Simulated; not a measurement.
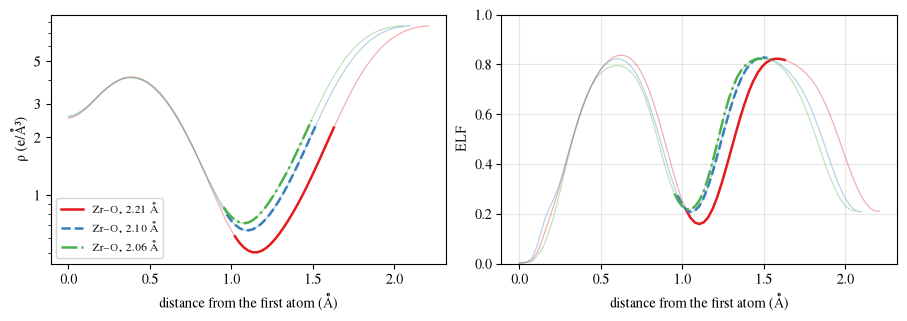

Figure. ZrO2. Valence pseudo-density and electron localisation function along straight lines between neighbouring atoms. Thin, pale parts lie inside the atomic spheres.

Space group Imma; a cell that goes back to a database of computed crystals (as listed there, or changed since), not necessarily the ambient phase; not relaxed (largest force 0.9 eV/Å).

Level of theory: DFT r2SCAN, scalar-relativistic, plane waves, PAW.

In a PAW calculation such maps are meaningful between the atoms, not at the nuclei.

**What can be read from the curves?**

Zr–O (2.21 Å): ρ at the midpoint is about 0.51 e/Å³; the ELF peaks at about 0.80 in the valence shell of O, 0.6 Å from its nucleus, and drops to about 0.15 between the two atoms; no localised pair shows between them.
Zr–O (2.10 Å): ρ is about 0.67 e/Å³ halfway; the ELF peaks at about 0.85 in the valence shell of O, 0.6 Å from its nucleus, and drops to about 0.20 between the two atoms (no shared electron pair shows on this line).
Zr–O (2.06 Å): ρ is about 0.73 e/Å³ halfway; the ELF peaks at about 0.80 in the valence shell of O, 0.6 Å from its nucleus, and drops to about 0.20 between the two atoms: no localised pair shows between them.

Time and hardware: the r2SCAN single point behind this (6 atoms in its input) took 19 s of wall time on 2 threads of Arm Neoverse V2, with a peak memory of 0.92 GiB. Launch command: `dft run input.yaml --threads 2 --pin off --max-ram 5120MiB --backend cpu --events-out ev --progress --plain --runs-dir out`. The host was shared with other jobs. The program was a development build.
